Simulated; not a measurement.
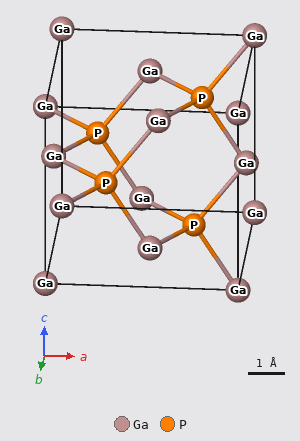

Phonons of solid GaP, space group F-43m (No. 216), at the zone centre. A ball-and-stick model of the conventional cell (4 times the calculation's cell), seen from a free direction. Lengths and directions refer to the drawn axes.

All numbers below come from an electronic-structure code, DFT PBE, scalar-relativistic, plane waves, PAW.

Input
```yaml
crystal:
  lattice:
    - [0.0, 2.7525368124, 2.7525368124]
    - [2.7525368124, 0.0, 2.7525368124]
    - [2.7525368124, 2.7525368124, 0.0]
  atoms:
    - { symbol: Ga, position: [0.0, 0.0, 0.0] }
    - { symbol: P, position: [0.75, 0.75, 0.75] }
basis:
  ecutwfc: 420
kpoints:
  mp_grid: { grid: [8, 8, 8] }
hamiltonian:
  xc: pbe
scf:
  occupations: { method: gaussian, width: 0.05 }
output:
  eigenvalues: true
phonons:
  method: fd
  supercell: [1, 1, 1]
  amplitude: 0.02
  eigenvectors: true
  dielectric: false
```

Launched with:
```bash
dft run input.yaml --threads 2 --pin off --max-ram 5120MiB --backend cpu --events-out ev --progress --plain --runs-dir out
```

Frequencies are those without the non-analytic (LO–TO) term.

Q: List the optical modes.

A: The calculation's cell holds 2 atoms, so there are 3 optical modes, in 1 level. The optical modes span T₂. No level is unstable.

| level | symmetry | frequency (cm⁻¹) | activity |
| --- | --- | --- | --- |
| 1 | T₂ | 345 | infrared- and Raman-active |

The modes drawn as arrows (one member of each degenerate set):

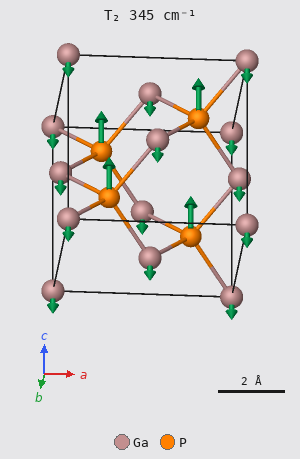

Timing: the PBE phonon run behind this took 6.5 s of wall time on 2 threads of Intel Xeon Platinum 8488C (Sapphire Rapids), with a peak memory of 0.43 GiB. The host was shared with other jobs. The program was a development build.
